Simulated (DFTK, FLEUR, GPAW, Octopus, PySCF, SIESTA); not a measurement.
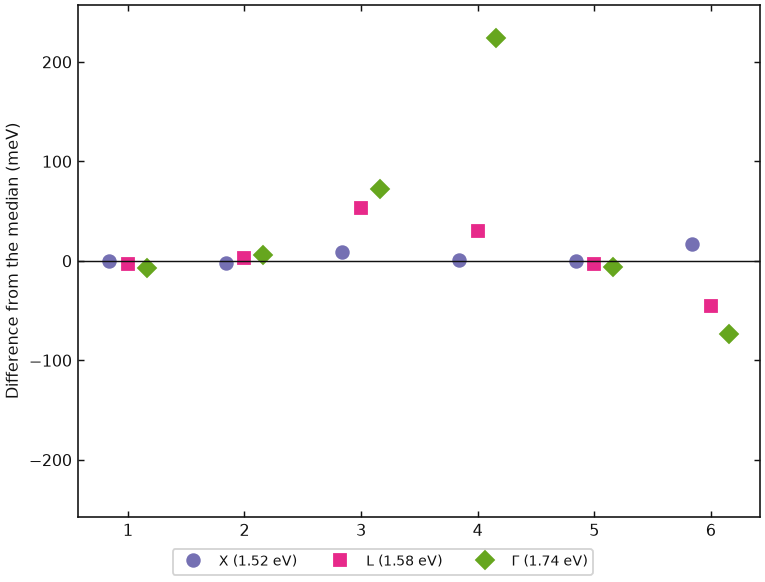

Lowest conduction level at each named k point, counted from the valence-band top at Γ, for zincblende GaP, space group F-43m, 2 atoms in the primitive cell; cubic a = 5.451 Å. Six programs ran PBEsol (no spin polarisation, no spin-orbit coupling) on the same cell and 8×8×8 k mesh. The plot shows each result less the median of the plane-wave, real-space and all-electron runs, which the legend gives.

Question: The programs are DFTK, FLEUR, GPAW, Octopus, PySCF and SIESTA. Which number lies farthest out, and which program is it likely to be?

Answer: Number 4, off by +224 meV at Γ; it is SIESTA (local basis). The numbers: 1 Octopus; 2 FLEUR; 3 GPAW; 4 SIESTA; 5 DFTK; 6 PySCF.

The plane-wave, real-space and all-electron programs (Octopus, DFTK, GPAW and FLEUR) agree within 80 meV at these points; their potentials differ as well, also in the shells treated as valence. PySCF departs by up to −73 meV (at Γ) and SIESTA departs by up to +224 meV (at Γ).

```csv
program,kind,valence electrons,X (eV),L (eV),Γ (eV)
Octopus,real-space grid,18,1.518,1.580,1.734
FLEUR,all-electron,–,1.516,1.586,1.747
GPAW,plane waves,8,1.527,1.636,1.813
SIESTA,local basis,18,1.519,1.613,1.965
DFTK,plane waves,18,1.518,1.580,1.735
PySCF,local basis,18,1.535,1.538,1.668
```

Settings. pseudodojo_pbesol (PseudoDojo 0.4, PBEsol), Fermi-Dirac smearing of 0.05 eV (Octopus). all-electron, Fermi-Dirac smearing of 0.05 eV (FLEUR MaX-R8.1 (later development tree)). PAW data sets generated in the run's folder for this functional, 600 eV cutoff, Fermi-Dirac smearing of 0.05 eV (GPAW 26.7.0). PseudoDojo 0.4 standard (PBEsol files), Fermi-Dirac smearing of 0.05 eV (SIESTA). dojo.nc.sr.pbesol.v0_4_1.standard.upf (PBEsol), 1088 eV cutoff, Fermi-Dirac smearing of 0.05 eV (DFTK). DZVP-MOLOPT-SR/GTH-PBE (potentials made for PBE), 8×8×8 k mesh in the self-consistent step, Fermi-Dirac smearing of 0.05 eV (PySCF 2.14.0).

Measured GaP has its conduction bottom near X; the order of its valleys hangs on the functional and the volume. LDA, GGA and most meta-GGA functionals understate gaps. PySCF and SIESTA: the basis of atomic orbitals isn't converged, which shifts gaps and empty levels. GPAW: the potentials hold the d shell of Ga in the core, which widens gaps. PySCF: the potentials were made for another functional.

Wall time with 2 atoms in the input: PySCF, 6.9 min on 4 threads. Time covers all that its run computed. The hosts were shared, so times are rough.
